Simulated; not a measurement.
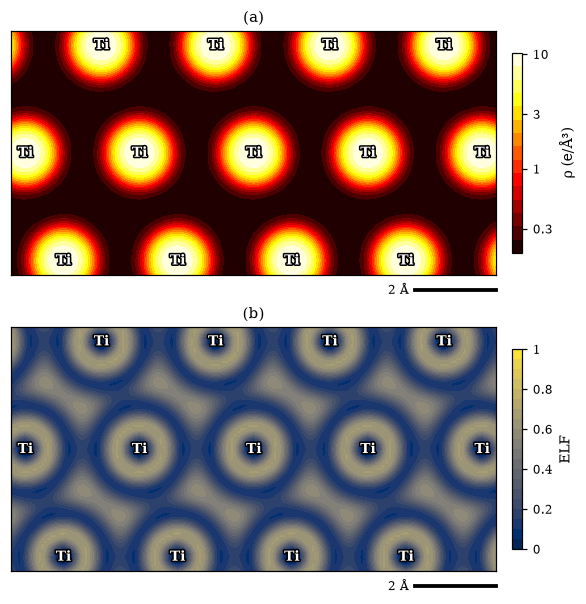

Figure 1: Ti. (a) valence pseudo-density; (b) ELF on the (100) plane of the calculation cell.

Space group Im-3m; computed without spin polarisation.

All numbers below come from an electronic-structure code, DFT r2SCAN, scalar-relativistic, plane waves, PAW.

```yaml
crystal:
  lattice:
    - [-3.25179, -3.25179, 3.25179]
    - [3.25179, 3.25179, 3.25179]
    - [-3.25179, 3.25179, -3.25179]
  atoms:
    - { symbol: Ti, position: [0.50000, 0.00000, 0.50000] }
    - { symbol: Ti, position: [0.00000, 0.00000, 0.50000] }
    - { symbol: Ti, position: [0.50000, 0.00000, 0.00000] }
    - { symbol: Ti, position: [0.00000, 0.00000, 0.00000] }
    - { symbol: Ti, position: [0.50000, 0.50000, 0.50000] }
    - { symbol: Ti, position: [0.00000, 0.50000, 0.50000] }
    - { symbol: Ti, position: [0.50000, 0.50000, 0.00000] }
    - { symbol: Ti, position: [0.00000, 0.50000, 0.00000] }
```

Question: What do the fields say about this system?

Answer: The section cuts through Ti sites. Ti–Ti (2.82 Å): the density is about 0.19 e/Å³ at the midpoint; the ELF is about 0.15 at the midpoint; no shared electron pair shows on this line. Between the atoms the lowest density in this plane is 0.19 e/Å³. The features right at Ti lie inside the PAW spheres, where the map follows smoothed inner orbitals and isn't to be read closely.

Run time: a run of the r2SCAN single point behind this (8 atoms in its input) took 2 min on one thread of Arm Neoverse V1, with a peak memory of 1.2 GiB. Command: `dft run input.yaml --threads 1 --pin off --max-ram 2560MiB --backend cpu --events-out ev --progress --plain --runs-dir out`. The host was shared, so the time is rough. The program was a development build.
